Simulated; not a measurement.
## Run report: Si4C5, geometry relaxation (part 1 of 6)

The run: geometry relaxation of Si4C5 (slab, 9 atoms in the cell). Method and program: DFT r2SCAN, scalar-relativistic, plane waves, PAW, spin-polarised.

The structure derives from an entry of the Crystallography Open Database. The input holds or restrains some coordinates. Forces given for the steps count only the free coordinates. It belongs to a series of runs on one base structure; here: C put at a top Si site. Figures and captions count atoms from 1; the log counts them from 0 in places.

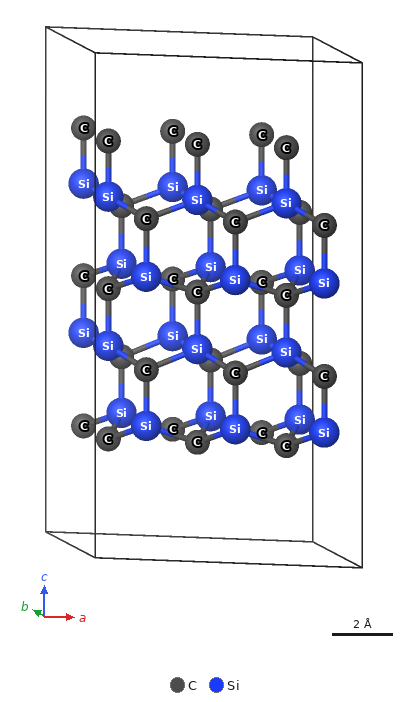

*The input geometry (ball-and-stick view of the 3 × 2 repeat of the cell, with the vacuum cut short, seen slightly off an axis). An atom can appear more than once, as a periodic image.*

## Input
```yaml
crystal:
  lattice:
    - [3.075195007, 0.0, 0.0]
    - [-1.5375975035, 2.6631969976, 0.0]
    - [0.0, 0.0, 27.199261706]
  atoms:
    - { symbol: C, position: [0.3333333333, 0.6666666667, 0.3125084824] }
    - { symbol: Si, position: [0.6666666667, 0.3333333333, 0.335560999] }
    - { symbol: C, position: [0.6666666667, 0.3333333333, 0.4053081861] }
    - { symbol: Si, position: [0.3333333333, 0.6666666667, 0.4283607026] }
    - { symbol: C, position: [0.3333333333, 0.6666666667, 0.4992708167] }
    - { symbol: Si, position: [0.6666666667, 0.3333333333, 0.5209639297] }
    - { symbol: C, position: [0.6666666667, 0.3333333333, 0.5930815403] }
    - { symbol: Si, position: [0.3333333333, 0.6666666667, 0.613795814] }
    - { symbol: C, position: [0.3333333333, 0.6666666667, 0.6829153372], spin: 2.0 }
basis:
  ecutwfc: 500
kpoints:
  mp_grid: { grid: [9, 9, 1] }
hamiltonian:
  xc: r2scan
scf:
  occupations: { method: gaussian, width: 0.05 }
output:
  forces: true
  eigenvalues: true
  populations: true
  write_density: true
  write_potential: true
  elf: true
  volumetric_format: npy
magnetization:
  spin_polarized: true
relax:
  adjacent_minimum: "off"
  f_tol: 0.03
  max_steps: 70
  constraints: [{ sites: [0, 1, 2, 3] }]
efield:
  axis: 3
  dipole_correction: true
  ramp_width: 0.04
```

Hardware: 2 threads of AMD EPYC (Zen 3), 192 GiB of memory available, shared host.

Run as:
```bash
dft run input.yaml --threads 2 --pin off --max-ram 5120MiB --backend cpu --events-out ev --progress --plain --runs-dir out
```

## Output
```
Engine: dft, x86_64-unknown-linux-gnu
Pseudopotentials: kind: paw
Pseudopotential: C, paw, valence charge 4, recommended cutoff 500 eV (meta_gga), C.paw
Pseudopotential: Si, paw, valence charge 4, recommended cutoff 500 eV (meta_gga), Si.paw
Functional definition: r2SCAN
  parameter k0 = 0.174
  parameter k1 = 0.065
  parameter a1 = 4.9479
  exchange = r2scan_x(k0 = k0, k1 = k1, a1 = a1)
  correlation = r2scan_c
Crystal: 9 atoms, lattice volume = 222.758 Å³
Basis set: ecut = 500 eV, 5715 PW (Γ), exchange–correlation on 96×96×800 points (64 copies of the dense FFT grid, shifted against one another)
Bands: 28, of which v1, the nominal top of the filled ones, is band 18 counted from 1 (17 counted from 0)
Symmetry: 6 space group operations
k-points: 12 of 81 (time reversal used)
Non-local potential: C, projectors of the file, l = 0: 2, l = 1: 2, l = 2: 1
Non-local potential: Si, projectors of the file, l = 0: 2, l = 1: 2, l = 2: 2
PAW form: soft (Blöchl's): semilocal exchange-correlation on the pseudo side does not see the compensation charge
PAW frozen core: C, regenerated for the run's functional (the file was generated under x = pbe(κ = 0.804, μ = 0.2195149727645171), c = pbe(β = 0.06672455060314922))
PAW frozen core: Si, regenerated for the run's functional (the file was generated under x = pbe(κ = 0.804, μ = 0.2195149727645171), c = pbe(β = 0.06672455060314922))
PAW one-centre angular grid: C, 302 points (default); XC on 239 of its mesh's 2573 points in the sphere
PAW one-centre angular grid: Si, 302 points (default); XC on 160 Gauss nodes
Initial density: superposition of atomic densities (neutral atoms: chi_scale 0, normalization atom)
Starting moments: Σ|m| = 2 μB on 1 of 9 sites
Initial wavefunctions: pseudopotential atomic-orbital guess
Functional: x = r2scan, c = r2scan; τ floored in thin density (d = 2e-4 eV/Å³)
```

Time and hardware: the r2SCAN relaxation behind this (9 atoms in its input) needed 6.4 min of wall time on 2 threads of AMD EPYC 7R43 (Zen 3). The machine was shared, and the program was a development build.
